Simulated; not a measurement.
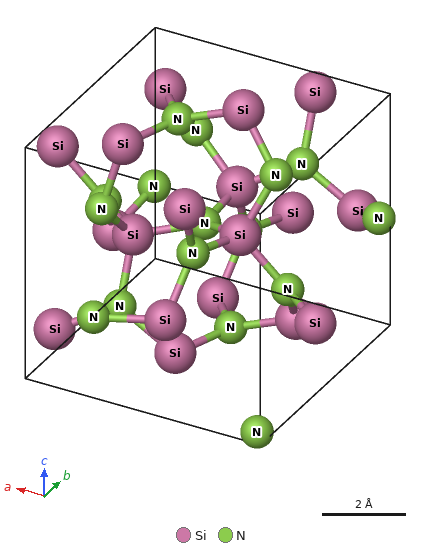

This is a crystal of Si3N4 (set up in I-43d). The picture is a ball-and-stick view of the conventional cell (2 times the calculation's cell), seen from a free direction. Lengths and directions refer to the drawn axes.

Level of theory: DFT PBE, scalar-relativistic, plane waves, PAW. Set-up: plane-wave cutoff 420 eV; k-point mesh 6 × 6 × 6; occupations gaussian; smearing width 0.02 eV; no spin polarisation.

Change: The volume is changed by −6.0 %. The atoms are relaxed in that cell.

Predict the response.

Answer. The drawn cell changes as follows: a = b = c 6.490 → 6.358 Å (−2.0 %); the volume changes by −6.0 %. The largest moves relative to the cell, 0.032 Å, are those of N atoms. Si stays in place. Near-neighbour distances before and after: N–Si 1.756 → 1.723 Å. The space group stays I-43d (No. 220). The energy rises by 30.3 meV per atom. The pressure goes from 0.0 to 17.3 GPa.

Drawn alike, the variant:

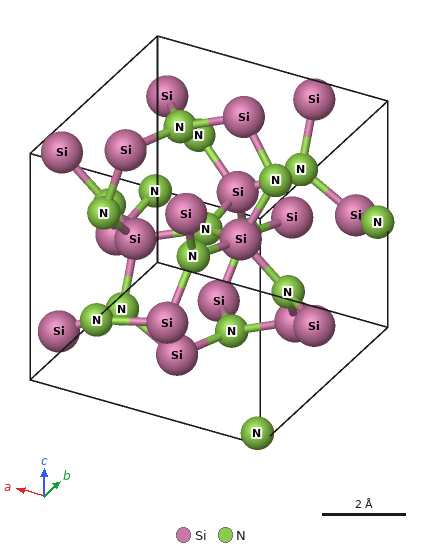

Wall time of the runs with 14 atoms in the input: PBE relaxation, 12 s; PBE single point, 24 s. They ran on 4 threads of Intel Xeon at 2.7 GHz. This isn't a like-for-like benchmark. The hosts were shared, and the program was a development build.
